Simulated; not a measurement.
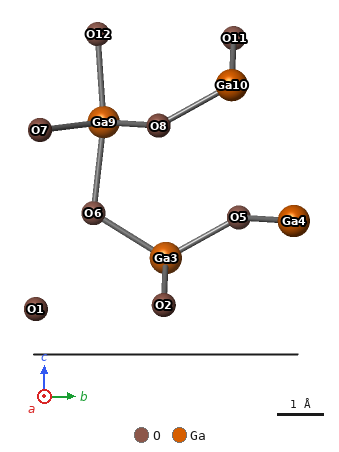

This is the input geometry for a relaxation of a slab of composition GaO2 (cut from the C2/m phase). A ball-and-stick model of the 2 × 1 repeat of the cell, outlined in the plane, without the vacuum, seen along the a axis.

Case: (1 0 0) slab, atoms relaxed. The slab is the (1 0 0) face of Ga2O3.

These are results of DFT PBEsol, scalar-relativistic, plane waves, PAW, not measurements.

Input
```yaml
crystal:
  lattice:
    - [3.0473530171, 0.0, 0.0]
    - [0.0, 5.8105123894, 0.0]
    - [0.0, 0.0, 21.0524987955]
  atoms:
    - { symbol: O, position: [0.0, 0.0072311455, 0.356252247] }
    - { symbol: O, position: [0.0, 0.4915597231, 0.3604777783] }
    - { symbol: Ga, position: [0.5, 0.4993219294, 0.409628557] }
    - { symbol: Ga, position: [0.0, 0.9842787262, 0.4483111378] }
    - { symbol: O, position: [0.5, 0.7761103962, 0.4519827801] }
    - { symbol: O, position: [0.5, 0.2253374431, 0.456508739] }
    - { symbol: O, position: [0.0, 0.0228488597, 0.543491261] }
    - { symbol: O, position: [0.0, 0.4720759066, 0.5480172199] }
    - { symbol: Ga, position: [0.5, 0.2639075766, 0.5516888622] }
    - { symbol: Ga, position: [0.0, 0.7488643735, 0.590371443] }
    - { symbol: O, position: [0.5, 0.7566265797, 0.6395222217] }
    - { symbol: O, position: [0.5, 0.2409551573, 0.643747753] }
basis:
  ecutwfc: 420
kpoints:
  mp_grid: { grid: [9, 5, 1] }
hamiltonian:
  xc: pbesol
scf:
  occupations: { method: gaussian, width: 0.05 }
output:
  forces: true
  eigenvalues: true
relax:
  adjacent_minimum: "off"
  f_tol: 0.02
  max_steps: 60
efield:
  axis: 3
  dipole_correction: true
  ramp_width: 0.04
```

Launched with:
```bash
dft run input.yaml --threads 1 --pin off --max-ram 2560MiB --backend cpu --events-out ev --progress --plain --runs-dir out
```

What does the optimiser find from here?

The largest moves relative to the structure's centre, 0.89 Å, are those of O1 and O12. O12 goes within the plane. Largest moves by element: O 0.89 Å, Ga 0.25 Å. The cell doesn't change. Some distances before and after: O11–O12 2.816 → 1.467 Å, Ga4–O7 2.016 → 1.964 Å, Ga10–O11 1.842 → 1.887 Å, Ga4–O6 2.077 → 2.122 Å. New near contacts form: O11–O12 (2.82 → 1.47 Å), O1–O2 (2.82 → 1.47 Å). Bond angles that change, for instance: Ga3–O6–Ga9 115.4° → 133.9°, Ga3–O6–Ga4 122.0° → 109.6°, O1–Ga4–O7 169.7° → 158.3°. After 10 accepted moves (11 points after the start) the energy has fallen by 4.313 eV per cell of the calculation. The largest force component goes from 0.98 to 0.0064 eV/Å. The line search rejected the trial step at point 5 of the run, counted from 0. The run took 15 min on 1 thread of Intel(R) Xeon(R) Processor @ 2.50GHz (Skylake/Cascade Lake), on a shared host, peak memory 0.68 GiB.

After the run, drawn alike:

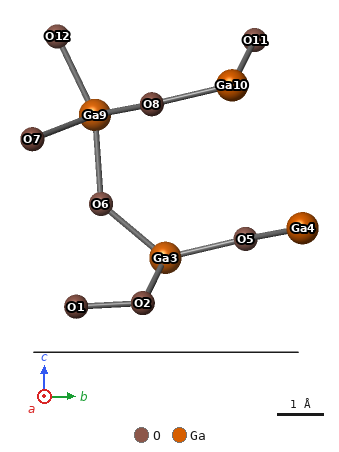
